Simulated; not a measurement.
**Ba₆Ti₅VO₁₈ (cell with a defect): density, localisation and related maps**

```
Ba V Ti O
1.0
     3.94992    0.00000   -5.67731
    -3.94992    0.00000   -5.67731
     0.00000    8.48535   -2.83866
Ba V Ti O
6 1 5 18
Direct
  0.33291 0.33322 0.66642
  0.16359 0.16593 0.33442
  0.99896 0.99844 0.99868
  0.83322 0.83291 0.66642
  0.66593 0.66359 0.33442
  0.49844 0.49896 0.99868
  0.82657 0.32657 0.66747
  0.65978 0.15978 0.32974
  0.49045 0.99045 0.00193
  0.32821 0.82821 0.66565
  0.15812 0.65812 0.33619
  0.99419 0.49419 0.99757
  0.67993 0.17993 0.82649
  0.50776 0.00776 0.49783
  0.34051 0.84051 0.16289
  0.17267 0.67267 0.83221
  0.00550 0.50550 0.50105
  0.83977 0.33977 0.16457
  0.75970 0.25970 0.50762
  0.58920 0.08920 0.16846
  0.42377 0.92377 0.83457
  0.25571 0.75571 0.50106
  0.08834 0.58834 0.17111
  0.92209 0.42209 0.83376
  0.58775 0.58404 0.66685
  0.42213 0.42084 0.33379
  0.25584 0.25437 0.99975
  0.08404 0.08775 0.66685
  0.92084 0.92213 0.33379
  0.75437 0.75584 0.99975
```

Spin-polarised.

The calculation used DFT PBEsol, scalar-relativistic, plane waves, PAW.

Core electrons are frozen (PAW), and the valence fields are smoothed inside the atomic spheres.

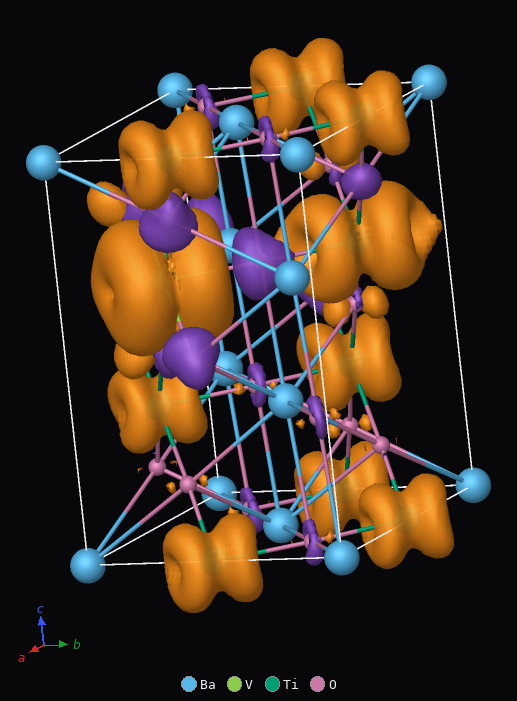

Figure 1. Isosurfaces of the spin density at +0.004 (orange) and −0.004 e/Å³ (purple), seen slightly off an axis. Sticks mark near contacts.

> Which atoms carry the moments, and with what signs?

The spin density sits on V: +0.5 μB in one cell of 30 atoms, with smaller moments on other sites: Ti (up to +0.08 μB): with much of the spin spread outside that site. The cell of the calculation (30 atoms) carries 1.0 μB of net spin moment.

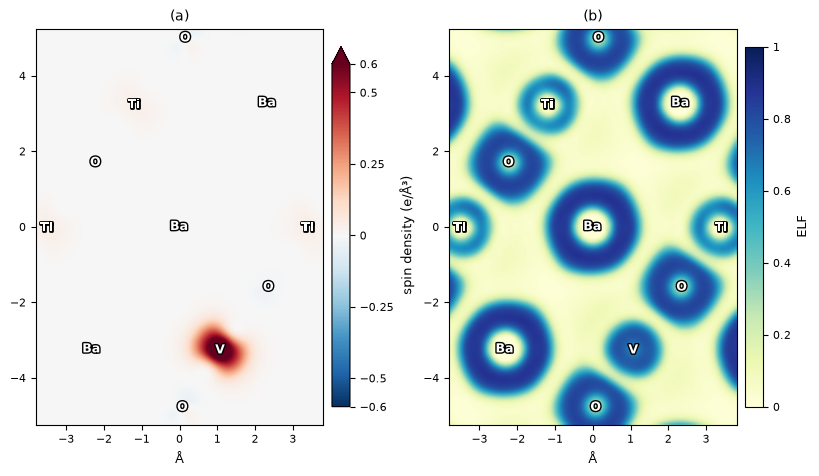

Figure 2. (a) spin density; (b) electron localisation function on the (101) plane of the calculation cell.

> Describe what can be read from this map.

The section cuts through Ba, V, Ti and O sites.
V–O (1.81 Å): the ELF peaks at about 0.80 in the valence shell of O, 0.6 Å from its nucleus, and is about 0.25 at the midpoint (no shared electron pair shows on this line).
Ti–O (1.85 Å): the ELF peaks at about 0.80 in the valence shell of O, 0.6 Å from its nucleus, and is about 0.25 at the midpoint; no shared electron pair shows on this line.
Ba–O (2.77 Å): the ELF is about 0.15 at the midpoint; no localised pair shows between them.
Ti–O (1.89 Å): the ELF peaks at about 0.80 in the valence shell of O, 0.6 Å from its nucleus, and is about 0.25 at the midpoint: no localised pair shows between them.
The features right at Ba, V and Ti lie inside the PAW spheres, where the map follows smoothed inner orbitals and isn't to be read closely.

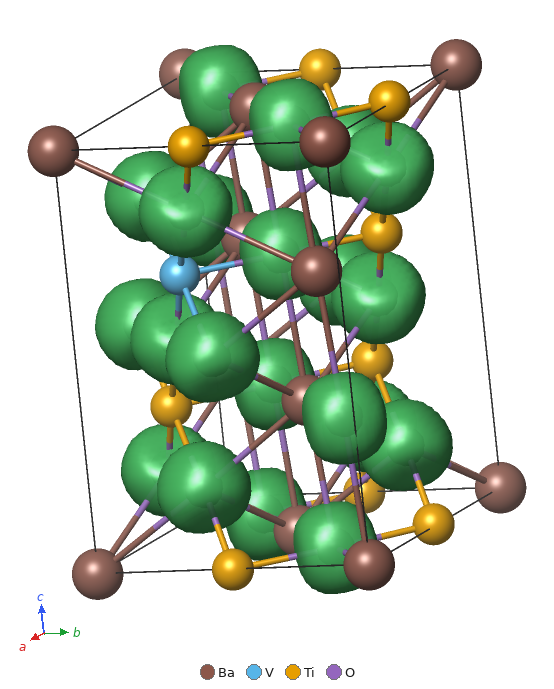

Figure 3. Isosurface of the electron localisation function at 0.7 (green), seen slightly off an axis. Core shells and regions of very low density are left out. Sticks mark near contacts.

> Identify the bonds, lone pairs and shells in this picture.

At this value the surface marks out 18 regions wrapped around O (the valence shell of each), counted in one cell of 30 atoms. Regions shared between cells count once.

> Does the calculation give a band gap?

It has no gap at the Fermi level in this calculation.

Cost: the PBEsol relaxation behind this (30 atoms in its input) took 1.9 min of wall time on 8 threads of Arm Neoverse V1, with a peak memory of 1.8 GiB. Launch command: `dft run input.yaml --threads 8 --pin off --max-ram 16384MiB --backend cpu --events-out ev --progress --plain --runs-dir out`. The host was shared, and the program was a development build.
